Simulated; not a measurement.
Field-gradient calculation of In26As27 (charge −3) (part 1 of 2)

- system: In26As27 (defect cell, 53 atoms in the cell, total charge −3)
- method: DFT, PBE, plane-wave PAW, default files, scalar-relativistic, no spin polarisation

The structure derives from an entry of the Crystallography Open Database. It belongs to a series of runs on one base structure; here: In vacancy, charge -3, host positions.

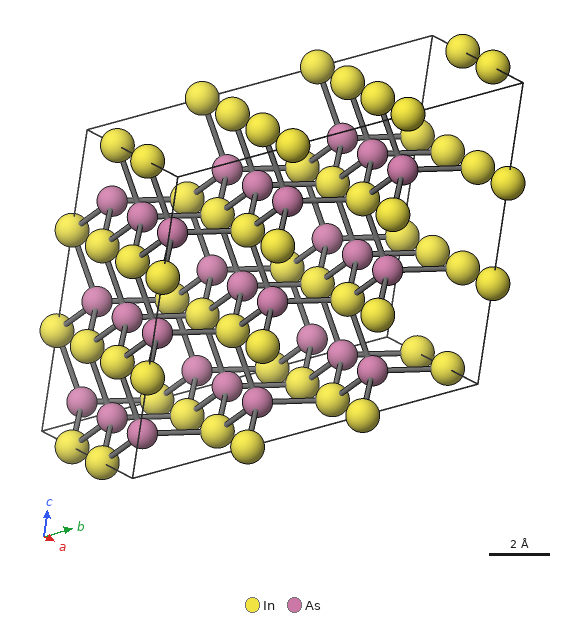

**Figure 1.** The structure (ball-and-stick view of the cell of the calculation, seen slightly off an axis). Near neighbours in the crystal (not all of them lie inside the picture): In has 4 As at 2.61 Å; As has 3 In at 2.61 Å; As has 4 In at 2.61 Å.

Key numbers

| quantity | value |
| --- | --- |
| outcome | converged |
| electrons treated | 746 |
| free energy | −276643.9450 eV |
| Fermi energy | 8.268 eV |
| pressure | 3.84 GPa |
| field gradient V_zz (10²¹ V/m²) | In −4.76, In −4.76, In −4.76, In 1.26, In −4.76, In −4.76, In −4.76, In 1.12 (the first 8 of 53 sites) |
| largest force (length of the vector) | 0.984 eV/Å |
| hardware | 4 threads of Intel Xeon @ 2.90GHz (Ice Lake), 64 GiB of memory available, shared host |
| wall time | 62 s (CPU time 3.8 min) |
| peak memory | 6.3 GiB |

Remarks

Notes on the run: the field gradients leave out spin–orbit coupling.

The input
```yaml
crystal:
  lattice:
    - [0.0, 9.054, 9.054]
    - [9.054, 0.0, 9.054]
    - [9.054, 9.054, 0.0]
  atoms:
    - { symbol: In, position: [0.0, 0.0, 0.3333333333] }
    - { symbol: In, position: [0.0, 0.0, 0.6666666667] }
    - { symbol: In, position: [0.0, 0.3333333333, 0.0] }
    - { symbol: In, position: [0.0, 0.3333333333, 0.3333333333] }
    - { symbol: In, position: [0.0, 0.3333333333, 0.6666666667] }
    - { symbol: In, position: [0.0, 0.6666666667, 0.0] }
    - { symbol: In, position: [0.0, 0.6666666667, 0.3333333333] }
    - { symbol: In, position: [0.0, 0.6666666667, 0.6666666667] }
    - { symbol: In, position: [0.3333333333, 0.0, 0.0] }
    - { symbol: In, position: [0.3333333333, 0.0, 0.3333333333] }
    - { symbol: In, position: [0.3333333333, 0.0, 0.6666666667] }
    - { symbol: In, position: [0.3333333333, 0.3333333333, 0.0] }
    - { symbol: In, position: [0.3333333333, 0.3333333333, 0.3333333333] }
    - { symbol: In, position: [0.3333333333, 0.3333333333, 0.6666666667] }
    - { symbol: In, position: [0.3333333333, 0.6666666667, 0.0] }
    - { symbol: In, position: [0.3333333333, 0.6666666667, 0.3333333333] }
    - { symbol: In, position: [0.3333333333, 0.6666666667, 0.6666666667] }
    - { symbol: In, position: [0.6666666667, 0.0, 0.0] }
    - { symbol: In, position: [0.6666666667, 0.0, 0.3333333333] }
    - { symbol: In, position: [0.6666666667, 0.0, 0.6666666667] }
    - { symbol: In, position: [0.6666666667, 0.3333333333, 0.0] }
    - { symbol: In, position: [0.6666666667, 0.3333333333, 0.3333333333] }
    - { symbol: In, position: [0.6666666667, 0.3333333333, 0.6666666667] }
    - { symbol: In, position: [0.6666666667, 0.6666666667, 0.0] }
    - { symbol: In, position: [0.6666666667, 0.6666666667, 0.3333333333] }
    - { symbol: In, position: [0.6666666667, 0.6666666667, 0.6666666667] }
    - { symbol: As, position: [0.0833333333, 0.0833333333, 0.0833333333] }
    - { symbol: As, position: [0.0833333333, 0.0833333333, 0.4166666667] }
    - { symbol: As, position: [0.0833333333, 0.0833333333, 0.75] }
    - { symbol: As, position: [0.0833333333, 0.4166666667, 0.0833333333] }
    - { symbol: As, position: [0.0833333333, 0.4166666667, 0.4166666667] }
    - { symbol: As, position: [0.0833333333, 0.4166666667, 0.75] }
    - { symbol: As, position: [0.0833333333, 0.75, 0.0833333333] }
    - { symbol: As, position: [0.0833333333, 0.75, 0.4166666667] }
    - { symbol: As, position: [0.0833333333, 0.75, 0.75] }
    - { symbol: As, position: [0.4166666667, 0.0833333333, 0.0833333333] }
    - { symbol: As, position: [0.4166666667, 0.0833333333, 0.4166666667] }
    - { symbol: As, position: [0.4166666667, 0.0833333333, 0.75] }
    - { symbol: As, position: [0.4166666667, 0.4166666667, 0.0833333333] }
    - { symbol: As, position: [0.4166666667, 0.4166666667, 0.4166666667] }
    - { symbol: As, position: [0.4166666667, 0.4166666667, 0.75] }
    - { symbol: As, position: [0.4166666667, 0.75, 0.0833333333] }
    - { symbol: As, position: [0.4166666667, 0.75, 0.4166666667] }
    - { symbol: As, position: [0.4166666667, 0.75, 0.75] }
    - { symbol: As, position: [0.75, 0.0833333333, 0.0833333333] }
    - { symbol: As, position: [0.75, 0.0833333333, 0.4166666667] }
    - { symbol: As, position: [0.75, 0.0833333333, 0.75] }
    - { symbol: As, position: [0.75, 0.4166666667, 0.0833333333] }
    - { symbol: As, position: [0.75, 0.4166666667, 0.4166666667] }
    - { symbol: As, position: [0.75, 0.4166666667, 0.75] }
    - { symbol: As, position: [0.75, 0.75, 0.0833333333] }
    - { symbol: As, position: [0.75, 0.75, 0.4166666667] }
    - { symbol: As, position: [0.75, 0.75, 0.75] }
total_charge: -3
kpoints:
  mp_grid: { grid: [2, 2, 2] }
scf:
  occupations: { method: fermi_dirac, width: 0.01 }
hamiltonian:
  xc: pbe
  pseudopotentials: { kind: paw }
output:
  forces: true
  stress: true
  populations: true
  efg:
    quadrupole_moments_barn: { In: 0.772, As: 0.311 }
    contact_densities: true
```

Launch command:
```bash
dft run input.yaml --threads 4 --pin off --max-ram 8192MiB --backend cpu --events-out ev --progress --plain --runs-dir out
```

The program's output
```
In: output.efg is read without spin–orbit coupling, which moves field gradients at and beside such atoms by some per cent and up to a factor of two; PAW files take it under magnetization.noncollinear and magnetization.spin_orbit
Engine: dft, x86_64-unknown-linux-gnu
Pseudopotentials: kind: paw
Pseudopotential: In, paw, valence charge 13, recommended cutoff 420 eV (normal), In.paw
Pseudopotential: As, paw, valence charge 15, recommended cutoff 420 eV (normal), As.paw
Functional definition: PBE
  parameter kappa = 0.804
  parameter beta = 0.06672455060314922
  exchange = pbe_x(kappa = kappa, mu = beta*pi^2/3)
  correlation = pbe_c(beta = beta)
Crystal: 53 atoms, lattice volume = 1484.402 Å³
Basis set: ecut = 420 eV, 29003 PW (Γ), exchange–correlation on 180×180×180 points (8 copies of the dense FFT grid, shifted against one another)
Bands: 448, of which v1, the nominal top of the filled ones, is band 373 counted from 1 (372 counted from 0)
Symmetry: 24 space group operations
Space group: F-43m (ITA 216), of the structure as read, at distance tolerance 1.1e-4 Å
k-points: 3 of 8
Non-local potential: In, projectors of the file, l = 0: 2, l = 1: 2, l = 2: 2, l = 3: 2
Non-local potential: As, projectors of the file, l = 0: 2, l = 1: 2, l = 2: 3, l = 3: 1
PAW form: soft (Blöchl's): semilocal exchange-correlation on the pseudo side does not see the compensation charge
PAW one-centre angular grid: In, 590 points (default); XC on 64 Gauss nodes
PAW one-centre angular grid: As, 590 points (default); XC on 64 Gauss nodes
Initial density: superposition of atomic densities (neutral atoms scaled as one to the charged cell's electrons: chi_scale 0, normalization atom), corrected by the library's trained network
Initial wavefunctions: pseudopotential atomic-orbital guess
Functional: x = pbe(κ = 0.804, μ = 0.2195149727645171), c = pbe(β = 0.06672455060314922)
SCF iter   1: F=—  HF=-276645.191738 eV  |F-HF|=—  |Δ(HF+E_count)|=         —  Δρ=1.13e-2  dr2=3.37e0  ethr=1.77e-3  ⟨swp⟩=6.0  Hψ=5260  notcnv=0  defer=43
preconditioner: auto → LDOS  [insulator: Δε(μ)=0.634 eV  Ē_g=13.605 eV  σ=0.010 eV  W_gap=0.67  n_scr=338 (ndim 8)  ℏωp=21.0 eV  f_vac=0.107  D(μ)=16.67/eV (n_scr^D=64)  ε∞_Penn≈3.4  β→1.0]
SCF iter   2: F=—  HF=-276644.450642 eV  |F-HF|=—  |Δ(HF+E_count)|=   7.41e-1  Δρ=7.75e-3  dr2=1.24e0  ethr=4.52e-4  ⟨swp⟩=3.0  Hψ=2710  notcnv=0  defer=203
SCF iter   3: F=—  HF=-276644.037357 eV  |F-HF|=—  |Δ(HF+E_count)|=   4.13e-1  Δρ=2.48e-3  dr2=4.02e-1  ethr=1.66e-4  ⟨swp⟩=3.7  Hψ=2307  notcnv=0  defer=203
SCF iter   4: F=—  HF=-276644.002974 eV  |F-HF|=—  |Δ(HF+E_count)|=   3.44e-2  Δρ=1.83e-3  dr2=2.73e-1  ethr=5.39e-5  ⟨swp⟩=3.7  Hψ=1809  notcnv=0  defer=203
SCF iter   5: F=—  HF=-276643.964186 eV  |F-HF|=—  |Δ(HF+E_count)|=   3.88e-2  Δρ=1.13e-3  dr2=1.02e-1  ethr=3.66e-5  ⟨swp⟩=3.7  Hψ=1898  notcnv=0  defer=203
SCF iter   6: F=—  HF=-276643.946520 eV  |F-HF|=—  |Δ(HF+E_count)|=   1.77e-2  Δρ=4.99e-4  dr2=1.28e-2  ethr=1.36e-5  ⟨swp⟩=2.7  Hψ=1472  notcnv=0  defer=203
SCF iter   7: F=—  HF=-276643.944406 eV  |F-HF|=—  |Δ(HF+E_count)|=   2.11e-3  Δρ=1.83e-4  dr2=1.21e-3  ethr=1.71e-6  ⟨swp⟩=2.0  Hψ=2545  notcnv=0  defer=203
SCF iter   8: F=—  HF=-276643.944295 eV  |F-HF|=—  |Δ(HF+E_count)|=   1.11e-4  Δρ=6.82e-5  dr2=9.42e-5  ethr=1.62e-7  ⟨swp⟩=2.0  Hψ=2201  notcnv=0  defer=203
SCF iter   9: F=—  HF=-276643.944989 eV  |F-HF|=—  |Δ(HF+E_count)|=   6.94e-4  Δρ=3.35e-5  dr2=4.11e-5  ethr=1.26e-8  ⟨swp⟩=2.0  Hψ=2201  notcnv=0  defer=203
SCF iter  10: F=—  HF=-276643.944990 eV  |F-HF|=—  |Δ(HF+E_count)|=   1.78e-6  Δρ=1.74e-5  dr2=6.76e-6  ethr=5.52e-9  ⟨swp⟩=2.0  Hψ=2201  notcnv=0  defer=203
SCF iter  11: F=—  HF=-276643.944992 eV  |F-HF|=—  |Δ(HF+E_count)|=   1.33e-6  Δρ=5.88e-6  dr2=7.02e-7  ethr=9.07e-10  ⟨swp⟩=2.0  Hψ=2201  notcnv=0  defer=203
SCF iter  12: F=—  HF=-276643.944992 eV  |F-HF|=—  |Δ(HF+E_count)|=   3.09e-7  Δρ=2.30e-6  dr2=1.08e-7  ethr=9.41e-11  ⟨swp⟩=2.0  Hψ=1852  notcnv=0  defer=203
SCF iter  13: F=-276643.944992 eV  HF=-276643.944992 eV  |F-HF|=8.73e-10  |Δ(HF+E_count)|=   4.74e-8  Δρ=8.67e-7  dr2=1.29e-8  ethr=1.34e-11  ⟨swp⟩=12.3  Hψ=7017  notcnv=0
SCF 1 converged in 13 iterations: F = -276643.944992 eV  dr2 = 1.29e-8
  greatest PAW one-centre occupation: 0.999 electrons in one spin orbital (limit 2), on the As atom at site 28 (counted from 0), in its partial waves of l = 2
```

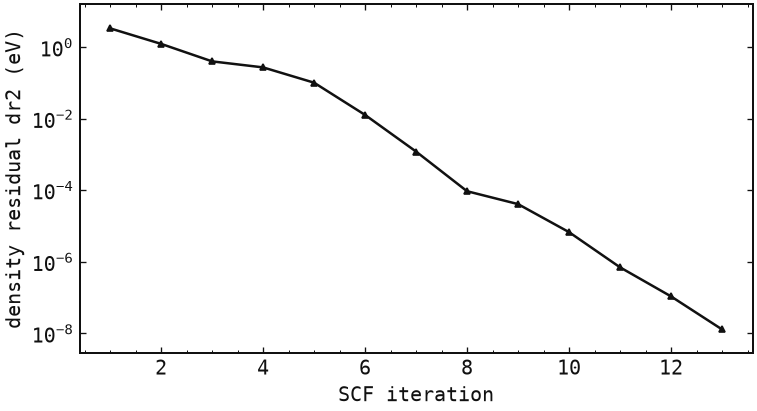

**Figure 2.** Convergence of the self-consistent field: density residual dr2 against the SCF iteration. The residual falls at every step.

```
SCF converged after 13 iterations
Free energy (F): -276643.944992 eV
Harris-Foulkes:  -276643.944992 eV  (|F-HF|=8.73e-10)
Internal energy: -276643.940026 eV  (E = F + TS)
E sigma→0 (E₀):  -276643.942509 eV
Entropy (-TS):   -0.004966 eV (-0.094 meV/atom)
Fermi energy:    8.267961 eV
--- Per-component energies (eV) ---
  E_band       = -8478.695197
  E_kinetic    = 9166.367842
  E_local      = -88431.278987  (includes V_loc(G=0)·N_el)
  E_nonlocal   = -8554.331831
  E_hartree    = 42873.387577
  E_xc         = -7770.585572
  E_vxc        = -4766.900157  (∫ρ·V_xc dr)
  E_paw        = -157590.376942  (= ΣΔE_a)
  E_vpaw       = -1639.317545  (= ΣTr[D̂ρ^β])
  E_aug_tail   = 0.000916  (compensation charges beyond the density's cutoff)
  E_ewald      = -66337.123029
  E_smearing   = -0.004966  (= −TS)
  E_closure    = -0.000000  (closes the sum)
  E_deformation_potential = -40.173597  (in the stress; not in F)
  Σ components = -276643.944992   (vs F -276643.944992, Δ=0.00e0)
--- Forces (eV/Å), atoms counted from 1 ---
  atom   1  In    -0.29071012    -0.29071012     0.67421947
  atom   2  In     0.29071012     0.29071012     0.67421947
  atom   3  In    -0.29071012     0.67421947    -0.29071012
  atom   4  In    -0.12411592     0.12411592     0.12411592
  atom   5  In    -0.67421947     0.29071012    -0.29071012
  atom   6  In     0.29071012     0.67421947     0.29071012
  atom   7  In    -0.67421947    -0.29071012     0.29071012
  atom   8  In    -0.10233139     0.10233139     0.10233139
  atom   9  In     0.67421947    -0.29071012    -0.29071012
  atom  10  In     0.12411592    -0.12411592     0.12411592
  atom  11  In     0.29071012    -0.67421947    -0.29071012
  atom  12  In     0.12411592     0.12411592    -0.12411592
  atom  13  In    -0.12411592    -0.12411592    -0.12411592
  atom  14  In     0.00000000    -0.00000000    -0.11002726
  atom  15  In     0.29071012    -0.29071012    -0.67421947
  atom  16  In     0.00000000    -0.11002726     0.00000000
  atom  17  In     0.11002726    -0.00000000    -0.00000000
  atom  18  In     0.67421947     0.29071012     0.29071012
  atom  19  In    -0.29071012    -0.67421947     0.29071012
  atom  20  In     0.10233139    -0.10233139     0.10233139
  atom  21  In    -0.29071012     0.29071012    -0.67421947
  atom  22  In    -0.11002726    -0.00000000    -0.00000000
  atom  23  In     0.00000000     0.11002726    -0.00000000
  atom  24  In     0.10233139     0.10233139    -0.10233139
  atom  25  In     0.00000000    -0.00000000     0.11002726
  atom  26  In    -0.10233139    -0.10233139    -0.10233139
  atom  27  As    -0.56784253    -0.56784253    -0.56784253
  atom  28  As    -0.00000000     0.00000000    -0.23215701
  atom  29  As     0.56784253     0.56784253    -0.56784253
  atom  30  As    -0.00000000    -0.23215701     0.00000000
  atom  31  As     0.23215701     0.00000000    -0.00000000
  atom  32  As     0.09318388    -0.09318388     0.06042550
  atom  33  As     0.56784253    -0.56784253     0.56784253
  atom  34  As     0.09318388     0.06042550    -0.09318388
  atom  35  As    -0.06042550    -0.09318388    -0.09318388
  atom  36  As    -0.23215701     0.00000000    -0.00000000
  atom  37  As    -0.00000000     0.23215701     0.00000000
  atom  38  As    -0.09318388     0.09318388     0.06042550
  atom  39  As    -0.00000000     0.00000000     0.23215701
  atom  40  As     0.02408245     0.02408245     0.02408245
  atom  41  As    -0.02408245    -0.02408245     0.02408245
  atom  42  As    -0.09318388     0.06042550     0.09318388
  atom  43  As    -0.02408245     0.02408245    -0.02408245
  atom  44  As    -0.06042550     0.09318388     0.09318388
  atom  45  As    -0.56784253     0.56784253     0.56784253
  atom  46  As     0.06042550     0.09318388    -0.09318388
  atom  47  As    -0.09318388    -0.06042550    -0.09318388
  atom  48  As     0.06042550    -0.09318388     0.09318388
  atom  49  As     0.02408245    -0.02408245    -0.02408245
  atom  50  As     0.09318388    -0.06042550     0.09318388
  atom  51  As    -0.09318388    -0.09318388    -0.06042550
  atom  52  As     0.09318388     0.09318388    -0.06042550
  atom  53  As    -0.00000000     0.00000000     0.00000000
  max |Σ_I F_I| component: 8.42e-16 eV/Å
--- Stress (GPa, compression-positive) ---
        3.838429      -0.000000      -0.000000
       -0.000000       3.838429       0.000000
       -0.000000       0.000000       3.838429
  P = ⅓ Tr σ = 3.8384 GPa (38.384 kbar)
--- PAW observables at the nuclei: V_zz in 10²¹ V/m², potentials from the cell's mean, atoms counted from 1 ---
  atom   1  In V_zz =    -4.756329   η = 0.5660   by run symmetry: allowed   C_q = -88.7858 MHz
            electrostatic potential = -7936.774269 V   contact ρ = 1133014.554125 e/Å³
  atom   2  In V_zz =    -4.756329   η = 0.5660   by run symmetry: allowed   C_q = -88.7858 MHz
            electrostatic potential = -7936.774269 V   contact ρ = 1133014.554125 e/Å³
  atom   3  In V_zz =    -4.756329   η = 0.5660   by run symmetry: allowed   C_q = -88.7858 MHz
            electrostatic potential = -7936.774269 V   contact ρ = 1133014.554125 e/Å³
  atom   4  In V_zz =    +1.264462   η = 0.0000   by run symmetry: allowed   C_q = +23.6036 MHz
            electrostatic potential = -7936.457240 V   contact ρ = 1133013.349254 e/Å³
  atom   5  In V_zz =    -4.756329   η = 0.5660   by run symmetry: allowed   C_q = -88.7858 MHz
            electrostatic potential = -7936.774269 V   contact ρ = 1133014.554125 e/Å³
  atom   6  In V_zz =    -4.756329   η = 0.5660   by run symmetry: allowed   C_q = -88.7858 MHz
            electrostatic potential = -7936.774269 V   contact ρ = 1133014.554125 e/Å³
  atom   7  In V_zz =    -4.756329   η = 0.5660   by run symmetry: allowed   C_q = -88.7858 MHz
            electrostatic potential = -7936.774269 V   contact ρ = 1133014.554125 e/Å³
  atom   8  In V_zz =    +1.117158   η = 0.0000   by run symmetry: allowed   C_q = +20.8539 MHz
            electrostatic potential = -7936.461692 V   contact ρ = 1133013.522553 e/Å³
  atom   9  In V_zz =    -4.756329   η = 0.5660   by run symmetry: allowed   C_q = -88.7858 MHz
            electrostatic potential = -7936.774269 V   contact ρ = 1133014.554125 e/Å³
  atom  10  In V_zz =    +1.264462   η = 0.0000   by run symmetry: allowed   C_q = +23.6036 MHz
            electrostatic potential = -7936.457240 V   contact ρ = 1133013.349254 e/Å³
  atom  11  In V_zz =    -4.756329   η = 0.5660   by run symmetry: allowed   C_q = -88.7858 MHz
            electrostatic potential = -7936.774269 V   contact ρ = 1133014.554125 e/Å³
  atom  12  In V_zz =    +1.264462   η = 0.0000   by run symmetry: allowed   C_q = +23.6036 MHz
            electrostatic potential = -7936.457240 V   contact ρ = 1133013.349254 e/Å³
  atom  13  In V_zz =    +1.264462   η = 0.0000   by run symmetry: allowed   C_q = +23.6036 MHz
            electrostatic potential = -7936.457240 V   contact ρ = 1133013.349254 e/Å³
  atom  14  In V_zz =    -0.690460   η = 0.7850   by run symmetry: allowed   C_q = -12.8887 MHz
            electrostatic potential = -7936.358149 V   contact ρ = 1133013.875298 e/Å³
  atom  15  In V_zz =    -4.756329   η = 0.5660   by run symmetry: allowed   C_q = -88.7858 MHz
            electrostatic potential = -7936.774269 V   contact ρ = 1133014.554125 e/Å³
  atom  16  In V_zz =    -0.690460   η = 0.7850   by run symmetry: allowed   C_q = -12.8887 MHz
            electrostatic potential = -7936.358149 V   contact ρ = 1133013.875298 e/Å³
  atom  17  In V_zz =    -0.690460   η = 0.7850   by run symmetry: allowed   C_q = -12.8887 MHz
            electrostatic potential = -7936.358149 V   contact ρ = 1133013.875298 e/Å³
  atom  18  In V_zz =    -4.756329   η = 0.5660   by run symmetry: allowed   C_q = -88.7858 MHz
            electrostatic potential = -7936.774269 V   contact ρ = 1133014.554125 e/Å³
  atom  19  In V_zz =    -4.756329   η = 0.5660   by run symmetry: allowed   C_q = -88.7858 MHz
            electrostatic potential = -7936.774269 V   contact ρ = 1133014.554125 e/Å³
  atom  20  In V_zz =    +1.117158   η = 0.0000   by run symmetry: allowed   C_q = +20.8539 MHz
            electrostatic potential = -7936.461692 V   contact ρ = 1133013.522553 e/Å³
  atom  21  In V_zz =    -4.756329   η = 0.5660   by run symmetry: allowed   C_q = -88.7858 MHz
            electrostatic potential = -7936.774269 V   contact ρ = 1133014.554125 e/Å³
  atom  22  In V_zz =    -0.690460   η = 0.7850   by run symmetry: allowed   C_q = -12.8887 MHz
            electrostatic potential = -7936.358149 V   contact ρ = 1133013.875298 e/Å³
  atom  23  In V_zz =    -0.690460   η = 0.7850   by run symmetry: allowed   C_q = -12.8887 MHz
            electrostatic potential = -7936.358149 V   contact ρ = 1133013.875298 e/Å³
  atom  24  In V_zz =    +1.117158   η = 0.0000   by run symmetry: allowed   C_q = +20.8539 MHz
            electrostatic potential = -7936.461692 V   contact ρ = 1133013.522553 e/Å³
  atom  25  In V_zz =    -0.690460   η = 0.7850   by run symmetry: allowed   C_q = -12.8887 MHz
            electrostatic potential = -7936.358149 V   contact ρ = 1133013.875298 e/Å³
  atom  26  In V_zz =    +1.117158   η = 0.0000   by run symmetry: allowed   C_q = +20.8539 MHz
            electrostatic potential = -7936.461692 V   contact ρ = 1133013.522553 e/Å³
  atom  27  As V_zz =   -13.999345   η = 0.0000   by run symmetry: allowed   C_q = -105.2743 MHz
            electrostatic potential = -4515.666726 V   contact ρ = 235504.732896 e/Å³
  atom  28  As V_zz =    -4.253114   η = 0.4049   by run symmetry: allowed   C_q = -31.9832 MHz
            electrostatic potential = -4514.855940 V   contact ρ = 235496.912819 e/Å³
  atom  29  As V_zz =   -13.999345   η = 0.0000   by run symmetry: allowed   C_q = -105.2743 MHz
            electrostatic potential = -4515.666726 V   contact ρ = 235504.732896 e/Å³
  atom  30  As V_zz =    -4.253114   η = 0.4049   by run symmetry: allowed   C_q = -31.9832 MHz
            electrostatic potential = -4514.855940 V   contact ρ = 235496.912819 e/Å³
  atom  31  As V_zz =    -4.253114   η = 0.4049   by run symmetry: allowed   C_q = -31.9832 MHz
            electrostatic potential = -4514.855940 V   contact ρ = 235496.912819 e/Å³
  atom  32  As V_zz =    +2.197323   η = 0.3912   by run symmetry: allowed   C_q = +16.5238 MHz
            electrostatic potential = -4514.694703 V   contact ρ = 235496.139142 e/Å³
```
